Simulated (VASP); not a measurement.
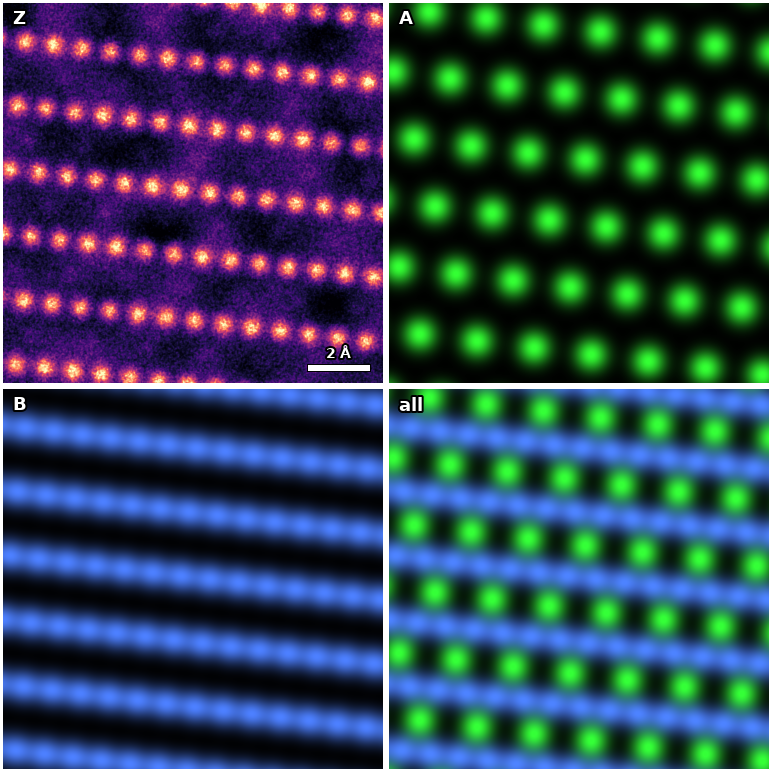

Cu2O (Pn-3m, No. 224) along [210]. Panel Z: The image is simulated as a sum over atoms of Z^1.8, blurred by a 0.50 Å probe (no channelling). The probe carries 25 % of its weight in a tail 2.5 times as wide. Shot noise and the speckle of an amorphous layer were added. The other panels are simulated element maps (the number of atoms of one element along the beam, blurred by 0.9 Å; each on its own scale, no channelling); the last overlays them. Structure used: the end point of a relaxation with VASP Kohn-Sham DFT of a periodic cell, AM05, VASP PAW PBE potentials, recommended (VASP).

```cif
data_structure
_symmetry_space_group_name_H-M 'Pn-3m:1'
_symmetry_Int_Tables_number 224
_cell_length_a 4.2367
_cell_length_b 4.2367
_cell_length_c 4.2367
_cell_angle_alpha 90.000
_cell_angle_beta 90.000
_cell_angle_gamma 90.000
_cell_volume 76.05
loop_
_atom_site_label
_atom_site_type_symbol
_atom_site_symmetry_multiplicity
_atom_site_Wyckoff_symbol
_atom_site_fract_x
_atom_site_fract_y
_atom_site_fract_z
_atom_site_occupancy
Cu1 Cu 4 b 0.75000 0.25000 0.75000 1
O1 O 2 a 0.50000 0.50000 0.50000 1
```

Which element does each lettered map show?

A: O, B: Cu. The projected cell (1.89 × 4.24 Å, 90°) holds 6 columns: 4 of Cu and 2 of O. No column is shared by two of the mapped elements.

The AM05 cell relaxation behind this (6 atoms in its input) took 88 s of wall time on one MPI rank of Intel Xeon 6975P-C (Granite Rapids). Launch command: `mpirun -np 1 vasp_std > vasp.out`. The host was shared with other jobs, which can slow a run.
